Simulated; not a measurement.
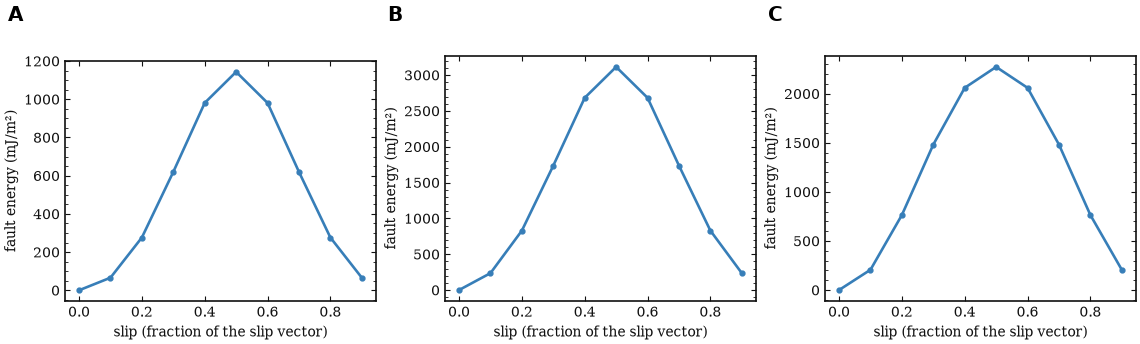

Each panel shows the fault energy against slip for one of these solids: AlGaAs₂, R3m (No. 160), 22.8 Å³/atom; Ta, Im-3m (No. 229), 18.0 Å³/atom; TiAl, P4/mmm (No. 123), 15.8 Å³/atom.

Calculation: rigid slide of a crystal across a plane by tilting cell vector c, one fault a cell, unrelaxed, by plane-wave density functional theory with PAW datasets, free energies less that of the undisturbed cell, pressure positive in compression; scalar-relativistic. Level: PBEsol, no spin polarisation.

Q: Which panel belongs to which solid?

A: A is AlGaAs₂ (fault energy from 0.0 mJ/m² to 1143.3 mJ/m²); B is Ta (fault energy from 0.0 mJ/m² to 3113.6 mJ/m²); C is TiAl (fault energy from 0.0 mJ/m² to 2272.8 mJ/m²).

For Ta, limits of the calculation: atoms far too close at some points of the scan; reference crystal is not relaxed.

Timing: 18 of the runs behind this (PBEsol single point) needed 7.3 to 42 s of wall time each (median 28 s), on 2 threads of Intel Xeon 6975P-C (Granite Rapids) or Intel Xeon Platinum 8259CL (Skylake/Cascade Lake). Shared hosts; development build.
